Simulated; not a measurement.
Ge

```cif
data_structure
_symmetry_space_group_name_H-M 'P 1'
_symmetry_Int_Tables_number 1
_cell_length_a 3.0153
_cell_length_b 5.2577
_cell_length_c 4.7898
_cell_angle_alpha 90.000
_cell_angle_beta 90.000
_cell_angle_gamma 90.000
_cell_volume 75.93
loop_
_atom_site_label
_atom_site_type_symbol
_atom_site_fract_x
_atom_site_fract_y
_atom_site_fract_z
_atom_site_occupancy
Ge1 Ge 0.00000 0.66655 0.75000 1
Ge2 Ge 0.50000 0.16655 0.75000 1
Ge3 Ge 0.00000 0.33345 0.25000 1
Ge4 Ge 0.50000 0.83345 0.25000 1
```

Space group Cmcm; a cell that goes back to a database of computed crystals (as listed there, or changed since), not necessarily the ambient phase; computed pressure about −2 GPa in this cell.

These are results of Kohn-Sham DFT of a periodic cell, PBE0, built-in PAW, not measurements.

Question: What can the converged valence pseudo-density and electron localisation function tell about the bonding?

Answer: Ge–Ge (2.97 Å): ρ at the midpoint is about 0.2 e/Å³; the ELF is about 0.40 at the midpoint.

Question: Metal or insulator at this level of theory?

Answer: It is gapless in this calculation (a metal or semimetal).

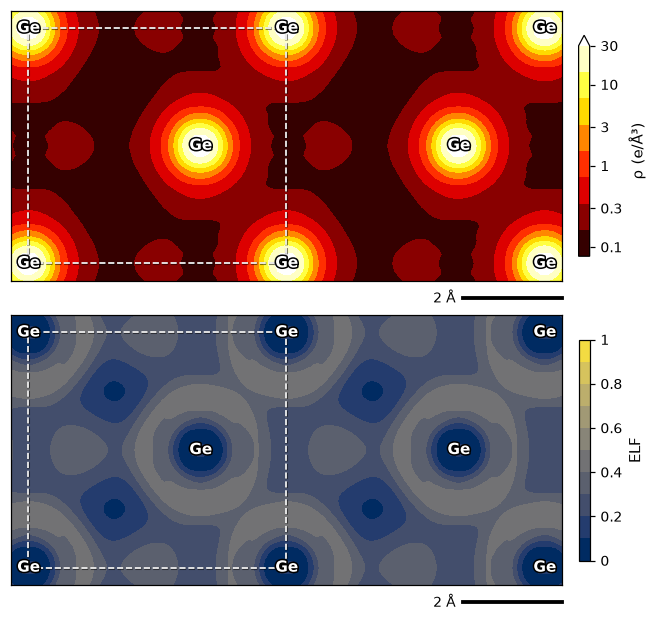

Computed valence pseudo-density and electron localisation function on the (100) plane of the conventional cell, in this order. 

The density is the valence pseudo-density of a PAW calculation; it isn't the true density close to the nuclei.

Run time: a run of the PBE0 single point behind this (2 atoms in its input) took 37 s of wall time on 2 threads of Intel Xeon at 2.7 GHz, with a peak memory of 1 GiB. Command: `dft run input.yaml --threads 2 --pin off --max-ram 5632MiB --backend cpu --events-out ev --progress --plain --runs-dir out`. The host was shared with other jobs. The program was a development build.
